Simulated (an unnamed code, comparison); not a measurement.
System: BiFeO₃ (rhombohedral R3c), space group R3c (No. 161).

Structure:
```xyz
10
Lattice="2.7938 1.6130 4.6223 -2.7938 1.6130 4.6223 0.0000 -3.2260 4.6223" Properties=species:S:1:pos:R:3 pbc="T T T"
Fe    0.0000    0.0000    3.0674
Fe    0.0000    0.0000   10.0009
Bi    0.0000    0.0000    0.0000
Bi    0.0000    0.0000    6.9335
O    -0.3520   -1.5549    8.6109
O     1.5226    0.4726    8.6109
O    -1.1706    1.0823    8.6109
O     1.1706   -2.1437    6.2998
O    -2.4418    0.0581    6.2998
O     1.2712    2.0856    6.2998
```

How it was computed, with the unnamed code: density functional and related methods for the ideal system with static nuclei, beside a published experiment.

- measurement temperature: 300 K
- method: PBE+U
- wave cutoff: 420 eV
- k mesh: 4x4x4

The measurement: polarised micro-Raman, 633 nm, backscattering; bulk crystal.

Where a cell is printed it is the start; the values come from the cell relaxed at the level named.

Predict the comparison of calculated and measured values of the phonon frequency. The cases: E no.9; E no.3; E no.6.

The mean deviation, computed less measured, is −27.0 cm⁻¹ and the mean absolute deviation 27.0 cm⁻¹; every computed value is too low. The largest miss is that of E no.9: 465.0 computed against 520.0 cm⁻¹ measured. The values, computed (measured): E no.9 465.0 (520.0); E no.3 230.9 (237.0); E no.6 327.2 (347.0).

```tsv
value	computed phonon frequency (cm⁻¹)	measured
E no.9	465.0	520.0
E no.3	230.9	237.0
E no.6	327.2	347.0
```

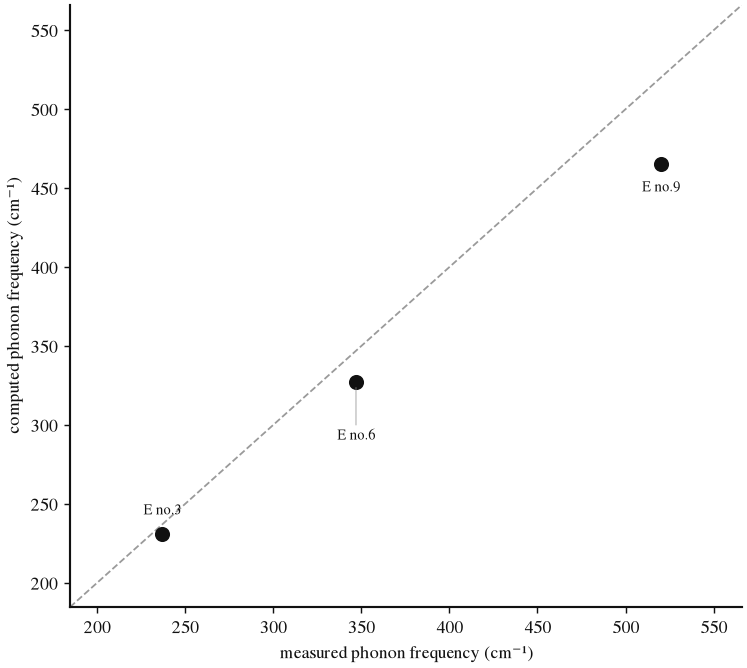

The dashed line marks perfect agreement.

Notes kept with the whole set of runs made for this paper; some concern runs or levels that aren't shown here:
- Formation energies are given only at levels for which runs of the elements are at hand.
- Runs in an order other than the parallel one start from the cell relaxed with parallel moments.
- Several PBE+U runs start on purpose from the saved state of the run before and warn of a different spin seed; their moments stay within 0.005 μB of the ground state's.
- Under +U the open shells can settle in a state that is not the lowest; the run searched for lower states on a coarse mesh only.

Wall times, where recorded: PBE+U cell relaxation (10 atoms), 26 s; PBE+U phonon run, 3.6 min. They ran on 8 threads of Arm Neoverse V2. Launch command: `dft run input.yaml --threads 8 --pin off --max-ram 22528MiB --backend cpu --events-out ev --progress --plain --runs-dir out`. This isn't a like-for-like benchmark. The hosts were shared with other jobs. The unnamed code was a development build.
